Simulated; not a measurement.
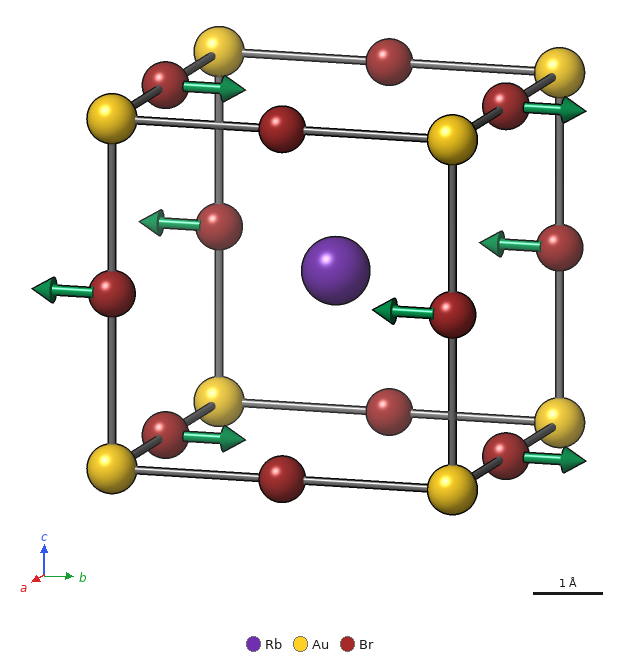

One vibrational mode of crystalline RbAuBr$_{3}$ at the zone centre. Displacements are drawn as green arrows; their common scale and sign are arbitrary. A ball-and-stick model of the cell of the calculation, seen slightly off an axis. Only the shorter bonds are drawn.

Method: DFT LDA, scalar-relativistic, plane waves, PAW. Settings: plane-wave cutoff 420 eV; k-point mesh 8 × 8 × 8; occupations fermi dirac; smearing width 0.15 eV; no spin polarisation.

The frequencies depend somewhat on the k-mesh and the smearing.

What mode is this, and where does it lie in the spectrum?

This is the T₂u mode (triply degenerate; one member of the set is drawn) at 56 cm⁻¹, optical level 2 of 4, counted from below, silent by symmetry (neither infrared- nor Raman-active). The Rb and Au atoms stay at rest; atoms of one kind move against one another, with no net shift of their sublattice.

Limits of the set-up: an odd number of electrons was run without spin polarisation, which fails if the electron would localise.

The LDA phonon run behind this took 2.6 min of wall time on 2 threads of Intel Xeon at 2.7 GHz, with a peak memory of 1.8 GiB. The command was `dft run input.yaml --threads 2 --pin off --max-ram 6144MiB --backend cpu --events-out ev --progress --plain --runs-dir out`. The host was shared with other jobs. The program was a development build.
